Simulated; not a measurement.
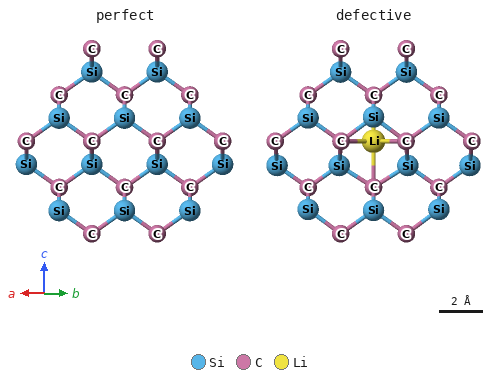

Left: perfect SiC. Right: the same region with one point defect, after relaxing the atoms in a supercell of 16 sites. Style: ball-and-stick. Shown: the atoms within 5.0 Å of one point, in a slice 3.4 Å thick across the line of sight, along [110].

Theory: DFT PBE, scalar-relativistic, plane waves, PAW. (plane-wave cutoff 420 eV; k-point mesh 3 × 3 × 3; occupations gaussian; smearing width 0.01 eV; no spin polarisation) The cell is small and the k-mesh coarse, so the numbers are rough. A uniform background neutralises the charged cell. The axes drawn are those of the host's conventional cell.

What kind of defect was made?

An extra lithium atom is put between the host's atoms (an interstitial).

The charge state of the cell is +1.

What does the relaxation do around it?

The Li atom starts with 4 Si at 1.90 Å, 6 C at 2.19 Å around its place and ends with 4 Si at 1.99 Å, 6 C at 2.18 Å. Of the host's atoms, a silicon atom moves furthest from its site, by 0.09 Å.

Wall times, where recorded: PBE single point (16 atoms), 0.99 s on 4 threads of AMD EPYC 7R43 (Zen 3); PBE relaxation (17 atoms), 4.5 s on 4 threads of Arm Neoverse V1. This isn't a like-for-like benchmark. The machines were shared with other jobs. The program was a development build.
